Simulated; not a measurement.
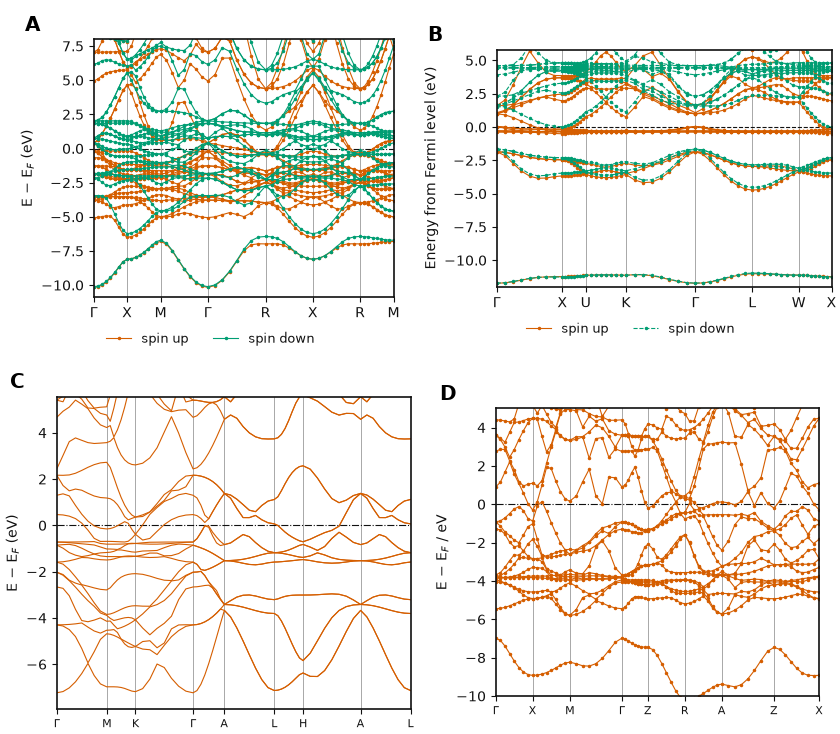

Four computed band structures (energies from the Fermi level, put mid-gap where there is a gap).

**Match each plot to its system.**
1. CoTe, space group P6_3/mmc (No. 194), 4 atoms in the cell; PBE, the program
2. EuTe, space group Fm-3m, 2 atoms in the cell; PBE, the program
3. GaFe$_{3}$, space group Pm-3m (No. 221), 4 atoms in the cell; PBE, the program
4. AgSbTe$_{2}$, space group P4/mmm, 4 atoms in the cell; PBE, the program

A is 3 (GaFe$_{3}$: metal, path Γ–X–M–Γ–R–X–R–M); B is 2 (EuTe: half-metal, path Γ–X–U–K–Γ–L–W–X); C is 1 (CoTe: metal, path Γ–M–K–Γ–A–L–H–A–L); D is 4 (AgSbTe$_{2}$: metal, path Γ–X–M–Γ–Z–R–A–Z–X).

Timing: 4 timed runs behind this (inputs of 2 to 4 atoms) took 20 s to 2.1 min of wall time each, on one thread (processor not recorded). The program was a development build.
